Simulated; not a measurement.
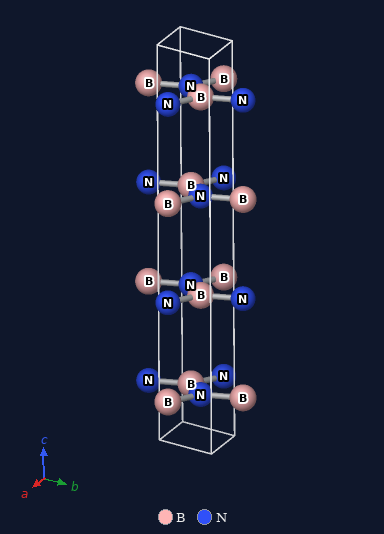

Drawn in the ball-and-stick manner and seen slightly off an axis. Thin lines show the conventional unit cell, with boundary atoms drawn in all their periodic places. Bonds that leave the box are completed with the atoms at their other ends.

Unit-cell dimensions: a = 2.504 Å, b = 2.504 Å, c = 13.325 Å, α = 89.46°, β = 88.92°, γ = 60.00°.

Contacts drawn as bonds: B–N up to 1.80 Å (cut-off distances).

The composition is BN.

### Which space group does it belong to?

P-1 (No. 2).

### What surrounds each B atom?

Three N in a trigonal planar arrangement at about 1.4 Å.

### What does the coordination shell of N look like?

Each N has three B in a trigonal planar arrangement at about 1.4 Å.

### Does the bonding give isolated units, chains, sheets or a framework?

The bonds build BN layers parallel to (001).

It goes back to a structure as deposited in the Crystallography Open Database. The cell was then strained or its atoms displaced on purpose. It went into a calculation with the program.

Cost: the PBE+D3(BJ) single point behind this (8 atoms in its input) took 2.8 s on 2 threads of Intel Xeon Platinum 8488C (Sapphire Rapids), with a peak memory of 0.47 GiB. The host was shared, and the program was a development build.
